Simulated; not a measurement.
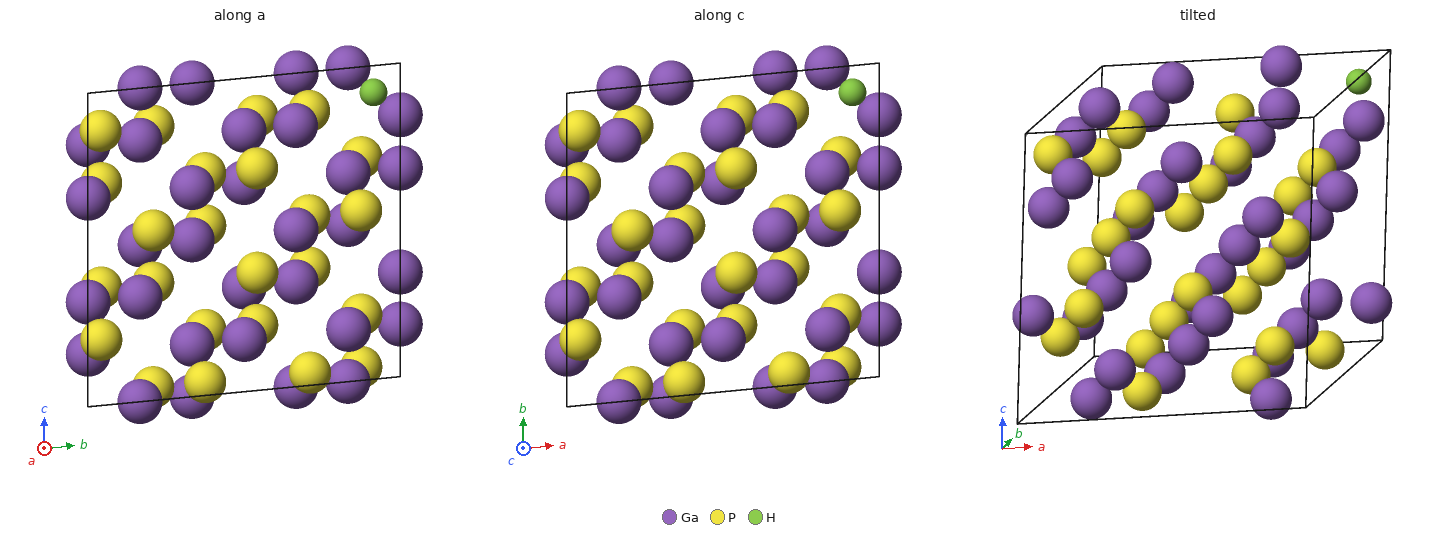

Drawn in the spheres-only manner and seen along the a axis, along the c axis and slightly off an axis. The frame is the simulation cell; atoms at its boundary are shown with their periodic copies. Cell: a = 10.056 Å, b = 10.056 Å, c = 10.056 Å, α = 83.90°, β = 83.90°, γ = 83.90°.

In words:

Composition: Ga$_{24}$P$_{24}$H. The lattice is rhombohedral (trigonal R) and the space group R3 (No. 146). Counting shared atoms by their share gives 24 Ga, 24 P, 1 H, or 49 atoms. Ga bonds to four P in a tetrahedral arrangement at about 2.4 Å. Each P has four Ga in a tetrahedral arrangement at about 2.4 Å.

Starting structure: a structure listed in the Materials Project, repeated into a supercell with a point defect put in. The atoms were relaxed in a fixed cell with DFT PBE, scalar-relativistic, plane waves, PAW.
